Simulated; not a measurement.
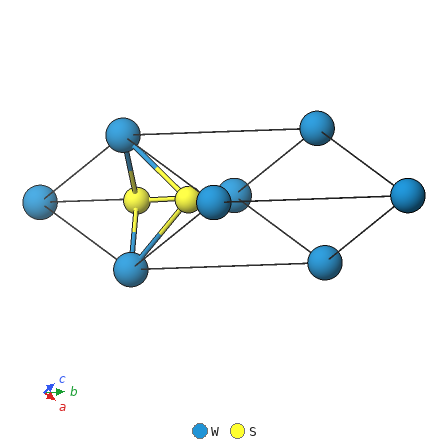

System: interstitial (added S) in WS₂. The picture shows the cell.

Structure:
```
CELL_PARAMETERS angstrom
1.59390 0.92020 7.47440
-1.59390 0.92020 7.47440
0.00000 -1.84040 7.47440
ATOMIC_POSITIONS crystal
W 0.00070 0.00070 0.00070
S 0.40410 0.40410 0.40410
S 0.26390 0.26390 0.26390
```

Computed with an electronic-structure code: charge states of a point defect in a periodic supercell, each relaxed, energies over the elements' standard states with the Fermi level at the host's valence band top, point-charge and potential alignment terms added, no band filling term, levels over that top; plane waves with PAW datasets; energies extrapolated to zero smearing. Level: PBE, no spin polarisation.

- host atoms in supercell: 48
- wave cutoff: 420 eV
- k mesh: 2×2×2
- occupations: Gaussian
- smearing width: 0.01 eV
- k shift: (0.5, 0.5, 0.5) (mesh steps)
- start displacement: 0 Å
- defect kind: interstitial
- added element: S
- defect place: (0.0312, 0.0312, 0.4062) (fraction of the host cell vector)
- host gap: 1.635 eV
- static dielectric xx yy zz: (11.59, 11.59, 3.21)

What does the calculation give for the formation energy of each charge state against the Fermi level?

Of the charges run, 0 is the lowest at every Fermi level in the gap, so no transition level between them lies inside it. Of the charges run, the lowest is 0 at the valence band top, 0 at mid-gap and 0 at the conduction band bottom, 1.64 eV higher. With the Fermi level at mid-gap the formation energy is 1.5 eV against the elements' standard states.

```json
{"charge": "0", "formation energy with the Fermi level at the valence band top (eV)": "1.50"}
{"charge": "-2", "formation energy with the Fermi level at the valence band top (eV)": "5.33"}
```

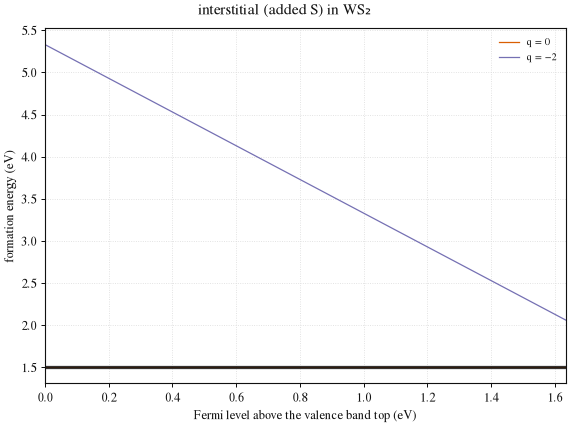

The thick line follows the lowest charge state; the axis spans the host's computed gap.

Limits of the calculation: a crossing between the sampled k points may be missed; charged cell in a neutralising background; coarse k mesh; potential alignment in doubt; small supercell; symmetry that the supercell leaves at the site kept.

Wall-clock times: PBE single point (48 atoms), 14 s on 4 threads of Intel Xeon Platinum 8559C (Emerald Rapids); PBE relaxation (2 runs, 49 atoms), 5.5 to 6 min each on 4 threads of Arm Neoverse V2. Launch command: `dft run input.yaml --threads 4 --pin off --max-ram 6144MiB --backend cpu --events-out ev --progress --plain --runs-dir out`. Each time covers all that its run computed. The machines were shared with other jobs. The program was a development build.
